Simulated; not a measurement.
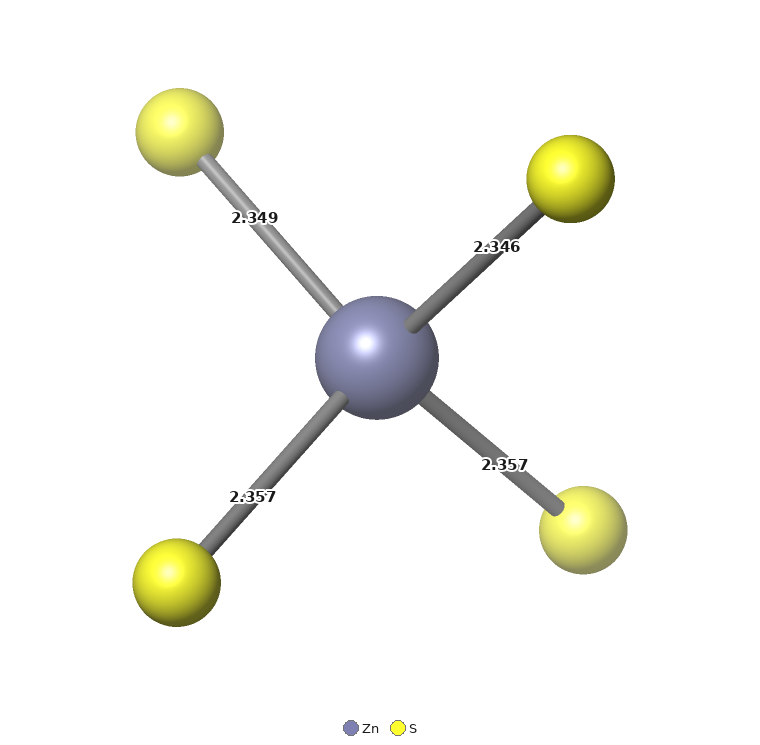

The surroundings of site Zn1 (at 0.749, 0.000, 0.251) in MgZn$_{15}$S$_{16}$ (I-43m), with bond lengths in Å.

The cell is taken from the geometry relaxed in a fixed cell with the program, DFT PBE, scalar-relativistic, plane waves, PAW.

```xyz
64
Lattice="10.8846 0.0000 0.0000 0.0000 10.8846 0.0000 0.0000 0.0000 10.8846" Properties=species:S:1:pos:R:3 pbc="T T T"
Mg    5.4423    5.4423    5.4423
Zn    8.1484    0.0034    2.7362
Zn    0.0034    8.1484    2.7362
Zn    5.4423    0.0000    5.4423
Zn    8.1785    8.1785    5.4389
Zn    5.4423    0.0000    0.0000
Zn    2.7362    0.0034    8.1484
Zn    5.4389    8.1785    8.1785
Zn    2.7362   10.8812    2.7362
Zn    5.4457    8.1785    2.7061
Zn    2.7362    8.1484    0.0034
Zn    0.0000    0.0000    5.4423
Zn    2.7061    8.1785    5.4457
Zn    8.1484   10.8812    8.1484
Zn    5.4389    2.7061    2.7061
Zn    2.7061    2.7061    5.4389
S     4.0355    4.0355    4.0355
S     6.8065    9.5320    1.3526
S     4.0897    1.3642    6.7949
S     4.0897    9.5205    4.0897
S     6.8491    6.8491    4.0355
S     9.5205    4.0897    4.0897
S     1.3526    9.5320    6.8065
S     4.0355    6.8491    6.8491
S     6.8491    4.0355    6.8491
S     9.5320    1.3526    6.8065
S     6.7949    1.3642    4.0897
S     4.0897    4.0897    9.5205
S     6.8065    1.3526    9.5320
S     6.7949    9.5205    6.7949
S     9.5205    6.7949    6.7949
S     6.7949    6.7949    9.5205
Mg    0.0000    0.0000    0.0000
Zn    2.7061    5.4457    8.1785
Zn    5.4457    2.7061    8.1785
Zn    0.0000    5.4423    0.0000
Zn    2.7362    2.7362   10.8812
Zn    0.0000    5.4423    5.4423
Zn    8.1785    5.4457    2.7061
Zn   10.8812    2.7362    2.7362
Zn    8.1785    5.4389    8.1785
Zn    0.0034    2.7362    8.1484
Zn    8.1785    2.7061    5.4457
Zn    5.4423    5.4423    0.0000
Zn    8.1484    2.7362    0.0034
Zn    2.7061    5.4389    2.7061
Zn   10.8812    8.1484    8.1484
Zn    8.1484    8.1484   10.8812
S     9.4778    9.4778    9.4778
S     1.3642    4.0897    6.7949
S     9.5320    6.8065    1.3526
S     9.5320    4.0781    9.5320
S     1.4068    1.4068    9.4778
S     4.0781    9.5320    9.5320
S     6.7949    4.0897    1.3642
S     9.4778    1.4068    1.4068
S     1.4068    9.4778    1.4068
S     4.0897    6.7949    1.3642
S     1.3526    6.8065    9.5320
S     9.5320    9.5320    4.0781
S     1.3642    6.7949    4.0897
S     1.3526    4.0781    1.3526
S     4.0781    1.3526    1.3526
S     1.3526    1.3526    4.0781
```

Bond valence s = exp((R0 − d)/b), R0 fitted to published crystal structures with b = 0.37 Å; R0 in Å: Zn2+–S 2.088.

**Calculate the bond-valence sum of Zn1 from the bonds drawn.**

1 × 0.498 + 1 × 0.494 + 2 × 0.483 = 1.96 v.u., against a formal valence of 2: a close match.

Further R0 (Å): Mg2+–S 2.186.

**And over the whole structure?**

```json
{"site": "Mg1", "x, y, z": "0.500, 0.500, 0.500", "formal valence": "+2", "bond-valence sum": "2.05", "difference": "0.05"}
{"site": "Zn1", "x, y, z": "0.749, 0.000, 0.251", "formal valence": "+2", "bond-valence sum": "1.98", "difference": "-0.02"}
{"site": "Zn2", "x, y, z": "0.500, 0.000, 0.500", "formal valence": "+2", "bond-valence sum": "1.99", "difference": "-0.01"}
{"site": "S1", "x, y, z": "0.371, 0.371, 0.371", "formal valence": "−2", "bond-valence sum": "2.02", "difference": "0.02"}
{"site": "S2", "x, y, z": "0.625, 0.876, 0.124", "formal valence": "−2", "bond-valence sum": "1.97", "difference": "-0.03"}
```

These sums include all anions within 5 Å. The global instability index (root mean square of the differences over all atoms) is 0.02 v.u.: little strain. Cells relaxed with PBE tend to have slightly long bonds, which would lower such sums; a cell held at other lengths needn't follow.

The PBE relaxation behind this (32 atoms in its input) took 51 s (wall time) on 4 threads of Arm Neoverse V1, with a peak memory of 1.4 GiB. The command was `dft run input.yaml --threads 4 --pin off --max-ram 6144MiB --backend cpu --events-out ev --progress --plain --runs-dir out`. The host was shared, so the time is rough. The program was a development build.
